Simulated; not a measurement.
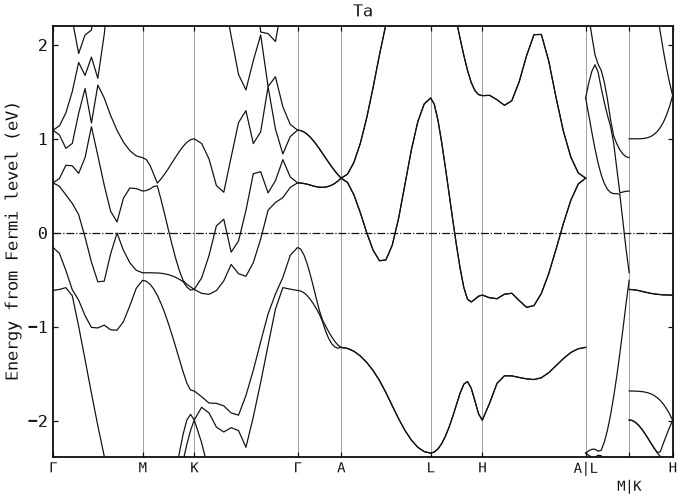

Band structure. Energies are counted from the Fermi level.

> Which Bravais lattice do the labels of the path belong to?

A hexagonal (primitive) lattice: the path Γ–M–K–Γ–A–L–H–A|L–M|K–H runs through the special points of its Brillouin zone.

System: hcp Ta, space group P6_3/mmc, 2 atoms in the cell.

Space group P6_3/mmc (No. 194). a = 2.900 Å, b = 2.900 Å, c = 5.166 Å, α = 90.00°, β = 90.00°, γ = 120.00°
```tsv
atom	site	symmetry	x	y	z
Ta	2c	-6m2	0.3333	0.6667	0.2500
```

PBEsol, built-in PAW, no spin polarisation, no spin-orbit coupling, 6×6×3 k mesh, 420 eV cutoff, Fermi-Dirac smearing of 0.05 eV.

> Metal, semiconductor or insulator?

A metal: bands cross the Fermi level along this path.

> Which levels at Γ lie nearest to the Fermi level?

At Γ the nearest levels lie 0.16 eV below and 0.53 eV above the Fermi level.

The k mesh is coarse (spacing up to 0.42 Å⁻¹), so the values aren't converged. Spin-orbit coupling is left out, which matters for Ta. The PAW data sets were made with another functional. The cell is at −8 GPa in this functional. This isn't the form of Ta at room conditions, which is bcc. Bands are joined in order of energy, so crossings between the computed points show as kinks or gaps.

Cost: the PBEsol band structure behind this (2 atoms in its input) took 1.3 s of wall time on 2 threads of Arm Neoverse V1, with a peak memory of 0.28 GiB. The command was `dft run input.yaml --threads 2 --pin off --max-ram 5632MiB --backend cpu --events-out ev --progress --plain --runs-dir out`. The host was shared, and the program was a development build.
